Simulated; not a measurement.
System: PbI2.

```xyz
9
Lattice="4.5639 0.0000 0.0000 -2.2819 3.9524 0.0000 0.0000 0.0000 21.2357" Properties=species:S:1:pos:R:3 pbc="T T T"
Pb    0.0000    0.0000    0.0000
Pb    2.2820    1.3175    7.0785
Pb    0.0000    2.6350   14.1572
I     0.0000    0.0000    5.2013
I     2.2820    1.3175   12.2798
I     0.0000    2.6350   19.3583
I     2.2820    1.3175    1.8774
I     0.0000    2.6350    8.9559
I     0.0000    0.0000   16.0344
```

Space group R-3m; started from the measured structure prototype, which need not be the ambient phase.

All numbers below come from DFT, HSE06, plane waves, PAW.

### Predict the valence pseudo-density and electron localisation function between the atoms.

Pb–I (3.24 Å): the density is about 0.2 e/Å³ at the midpoint; the ELF peaks at about 0.75 in the valence shell of I, 1.3 Å from its nucleus, and drops to about 0.20 between the two atoms.

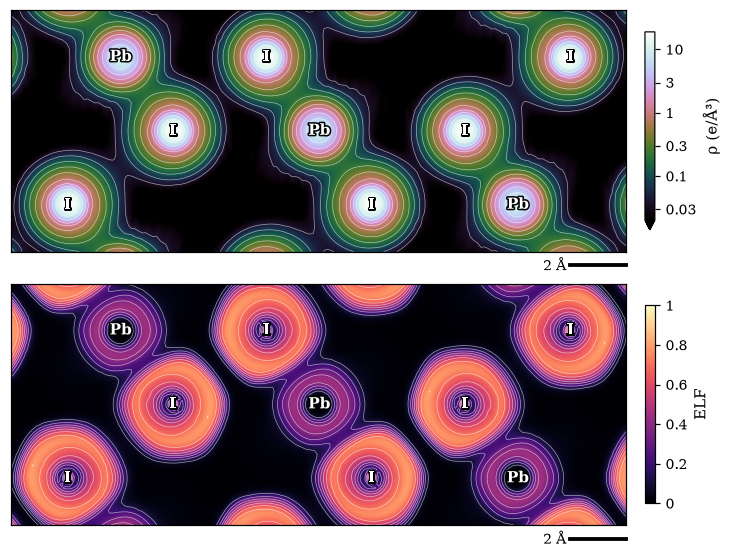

Computed valence pseudo-density and electron localisation function on the (110) plane of the conventional cell, in this order. 

The density is the valence pseudo-density of a PAW calculation; it isn't the true density close to the nuclei.

Timing: the HSE06 single point behind this (3 atoms in its input) took 94 s (wall time) on 2 threads (processor not recorded). Launch command: `dft run input.yaml --threads 2 --pin off --max-ram 2211MiB --backend cpu --events-out ev --progress --plain --runs-dir out`. The program was a development build.
